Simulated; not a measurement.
# SiO2: what the electrons do

Space group P3_121; the calculation finds a residual pressure of about 6 GPa at this fixed cell. The cell comes from a database of computed structures, not from a measurement.

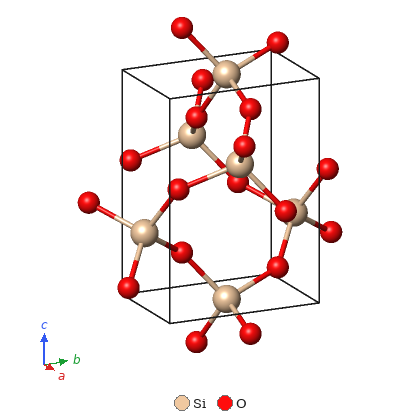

The conventional cell.

Input file:

```
crystal:
  lattice:
    - [4.9149661767, 0.0, 0.0]
    - [-2.4574830884, 4.2564855678, 0.0]
    - [0.0, 0.0, 5.43130114]
  atoms:
    - { symbol: Si, position: [0.53108859, 0.53108859, 0.0] }
    - { symbol: Si, position: [0.0, 0.46891141, 0.66666667] }
    - { symbol: Si, position: [0.46891141, 0.0, 0.33333333] }
    - { symbol: O, position: [0.26922311, 0.41339429, 0.78489098] }
    - { symbol: O, position: [0.58660571, 0.85582882, 0.11822431] }
    - { symbol: O, position: [0.14417118, 0.73077689, 0.45155765] }
    - { symbol: O, position: [0.41339429, 0.26922311, 0.21510902] }
    - { symbol: O, position: [0.73077689, 0.14417118, 0.54844235] }
    - { symbol: O, position: [0.85582882, 0.58660571, 0.88177569] }
basis:
  ecutwfc: 420
  fft_grid_basis: typed
kpoints:
  mp_grid: { grid: [6, 6, 6] }
hamiltonian:
  xc: pbe
scf:
  occupations: { method: gaussian, width: 0.05 }
output:
  forces: true
  stress: true
  eigenvalues: true
  bader: true
  write_density: true
  volumetric_format: npy
  elf: true
```

Run with:

```sh
dft run input.yaml --threads 2 --pin off --max-ram 4096MiB --backend cpu --events-out ev --progress --plain --runs-dir out
```

The picture shows the conventional cell (a = 4.91 Å, b = 4.91 Å, c = 5.43 Å, α = 90.00°, β = 90.00°, γ = 120.00°).

These are results of DFT PBE, scalar-relativistic, plane waves, PAW, not measurements.

Core electrons are frozen (PAW), so the maps are meaningful between the atoms, not at the nuclei.

### 1. Bonding charge

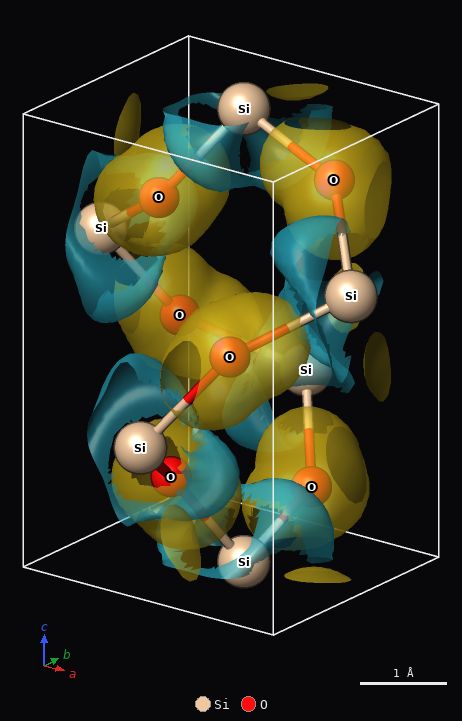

Bonding charge density, ρ(crystal) − Σ ρ(neutral atoms): yellow surfaces at +0.1 and cyan ones at −0.1 e/Å³, in the conventional cell seen slightly off an axis (the regions close to the nuclei are left out). Cores are masked to 0.8 Å (Si) and 0.6 Å (O).

Question: What does the deformation density say about the bonding?

Answer: O–Si (1.61 Å): Δρ is +0.32 e/Å³ at the midpoint (inside or at the edge of a masked core, so read it with care).
Over the whole cell, outside the masked cores, the largest gain lies at the edge of the masked core of O, and the largest loss, 0.18 e/Å³, lies 0.9 Å from a silicon nucleus and 1.5 Å from an oxygen one.
The rearranged charge, half the integral of |Δρ|, is about 0.32 e an atom.
Bader charges: Si +3.31 and O −1.65 e.

### 2. Change of volume

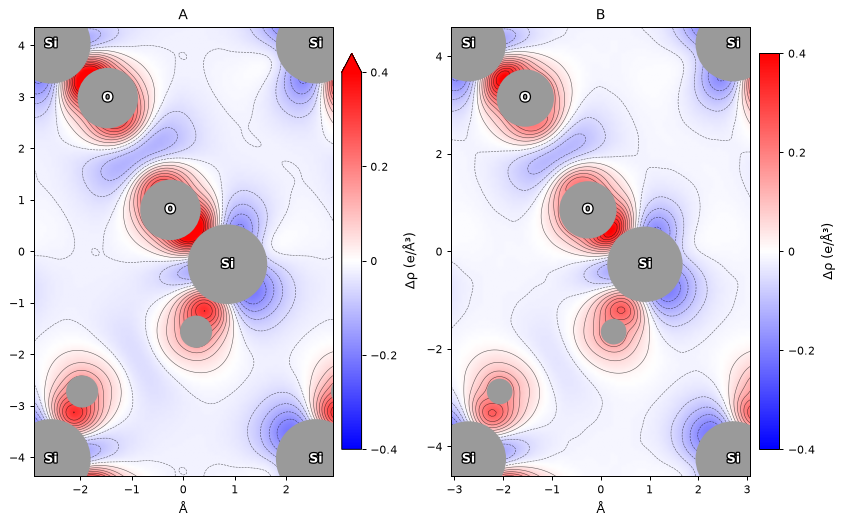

SiO2: deformation density on the (110) plane of the conventional cell at two volumes, with the same fractional coordinates and one colour scale. Grey discs cover the cores.

Question: Which panel is the larger cell, by how much, and what changes?

Answer: B is the larger cell: A has 85 % of the volume of B.
- The pressure is 6 GPa in B and 51 GPa in A.
- Bader charges in B: Si +3.31 and O −1.65 e; in A: Si +3.35 and O −1.68 e.
- The rearranged charge is 0.32 e an atom in B and 0.34 e in A.
- The scaled cell isn't relaxed: forces reach 2.6 eV/Å.

### 3. Moving an atom

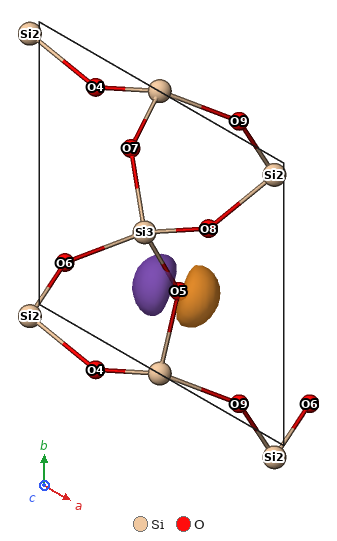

SiO2: one atom of the 9-atom cell (and its periodic copies) was moved a little. Density after less density before, orange at +0.4 and purple at −0.4 e/Å³, seen along the c axis; cell a = 4.91 Å, b = 4.91 Å, c = 5.43 Å, α = 90.00°, β = 90.00°, γ = 120.00°. The lobes lie largely inside the PAW sphere, where the density is a smoothed one.

Question: Which atom moved, and which way?

Answer: O5 moved towards the orange lobe, to the right in the picture. In the run the shift was 0.10 Å roughly along [1 0 0] in the axes of the cell drawn.

Question: How much does the computed force on the atom change?

Answer: The force on it changes by 1.05 eV/Å along the move, against it: a stiffness of about 11 eV/Å² for this sublattice shift.

### 4. Putting it together

Charge passes from Si (Pauling electronegativity 1.90) to O (3.44), the direction that the scale predicts; the Bader charges fall short of whole formal charges, as they usually do. The two pressures give a mean stiffness −ΔP/Δln V of about 280 GPa over this range, with the atoms held at their fractional positions.

Run times: 43 s (base cell), 41 s (scaled cell) and 46 s (moved atom), on 2 threads of Intel(R) Xeon(R) 6975P-C (Granite Rapids), with other jobs on the host.
